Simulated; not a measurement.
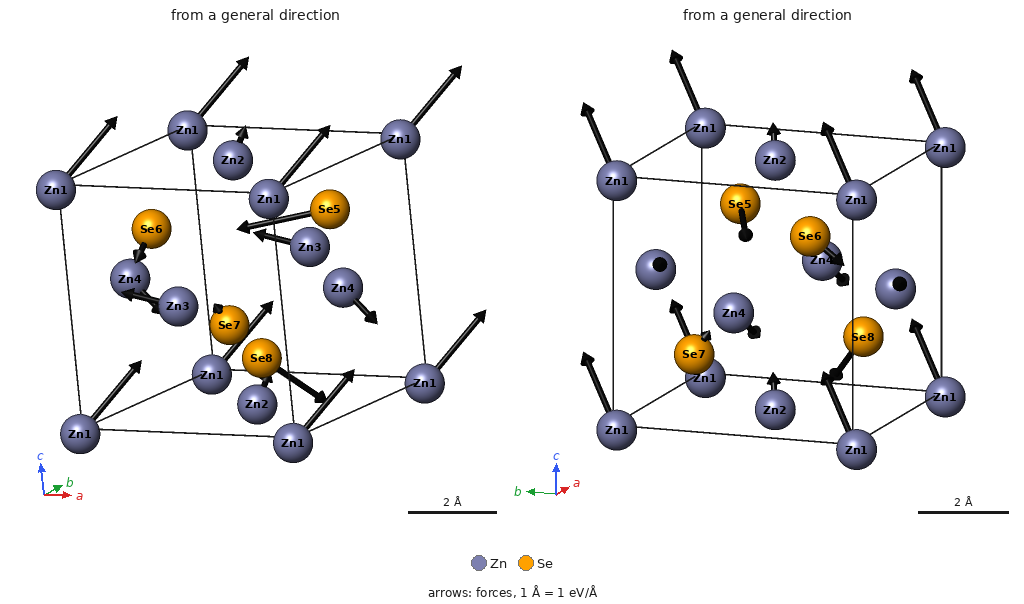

An orthographic spheres-only view of the structure, from two general directions. One simulation cell is framed, with atoms on its boundary repeated. The arrows are the computed forces on the atoms.

System: ZnSe. Level of theory and settings: DFT PBE, scalar-relativistic, plane waves, PAW, a plane-wave cutoff of 420 eV, Brillouin-zone sampling on a 6×6×6 mesh, Gaussian smearing of 0.05 eV, no spin polarisation.

### Are the forces small enough to call this converged?

No. The atoms still feel forces of up to about 1.8 eV/Å, far above a usual threshold of 0.01 to 0.03 eV/Å.

The cell started as a structure as deposited in the Crystallography Open Database. The cell was then strained or its atoms displaced on purpose. A calculation with the program used it as input.

The PBE single point behind this (8 atoms in its input) took 40 s of wall time on one thread of AMD EPYC 9R45 (Zen 5), with a peak memory of 1.2 GiB. The host was shared, and the program was a development build.
